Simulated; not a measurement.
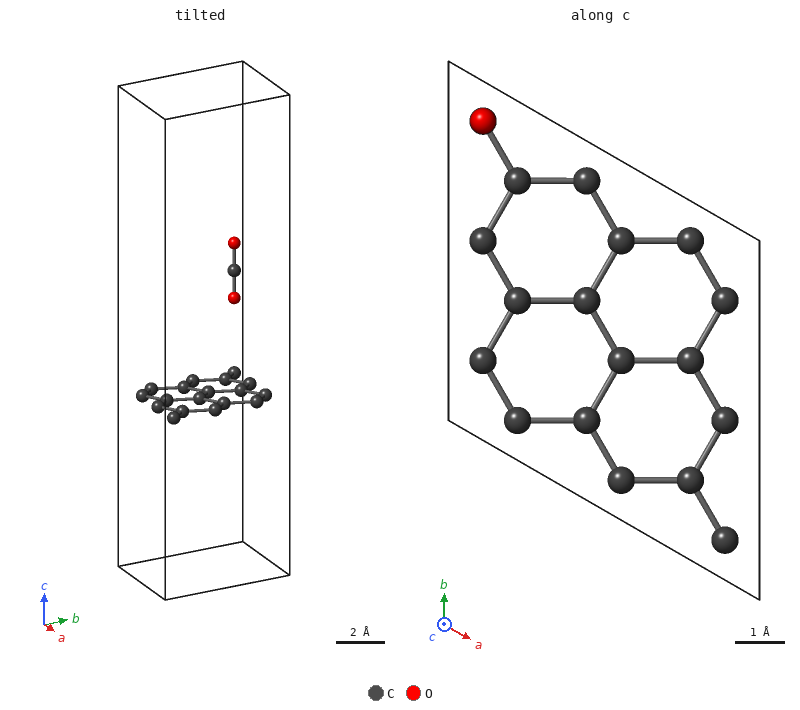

Ball-and-stick drawing of the structure, looking slightly off an axis and along the c axis. The lines enclose the simulation cell; boundary atoms appear with their images. Cell: a = 7.395 Å, b = 7.395 Å, c = 20.477 Å, α = 90.00°, β = 90.00°, γ = 120.00°.

- Formula: C19O2.
- Content of the cell: 19 C, 2 O (Z = 1).
- O is coordinated by one C at about 1.2 Å.

The structure comes from a structure as deposited in the Crystallography Open Database, from which, or from its relaxed cell, a slab was cut and an adsorbate added. The atoms were relaxed in a fixed cell with the program, DFT PBE+D3(BJ), scalar-relativistic, plane waves, PAW, but for one held in place.

Run time: the PBE+D3(BJ) relaxation behind this (21 atoms in its input) needed 2.2 min on 2 threads of Arm Neoverse V1, with a peak memory of 1.1 GiB. The host was shared with other jobs. The program was a development build.
